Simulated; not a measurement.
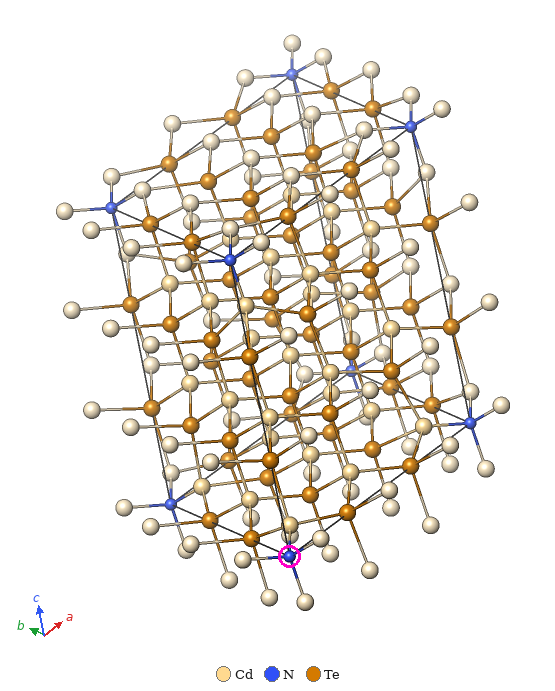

The crystal in a ball-and-stick representation, seen slightly off an axis. One simulation cell is framed, with atoms on its boundary repeated. Bonds that leave the box are completed with the atoms at their other ends, in fainter colours.

The composition is Cd27Te26N.

**What is the coordination of Te?**

Four Cd in a distorted tetrahedral arrangement.

**Which atom does the ring mark, and what are its neighbours?**

It is the only nitrogen atom in the cell, bonded to four Cd in a tetrahedral arrangement.

**In how many dimensions do the bonds extend?**

The bonds build a three-dimensional framework.

The structure comes from a structure listed in the Materials Project, repeated into a supercell with a point defect put in. The atoms were relaxed in a fixed cell with the program, DFT PBE, scalar-relativistic, plane waves, PAW.

The PBE relaxation behind this (54 atoms in its input) took 57 min (wall time) on 8 threads of Intel Xeon Platinum 8259CL (Skylake/Cascade Lake), with a peak memory of 16 GiB. The host was shared, so the time is rough. The program was a development build.
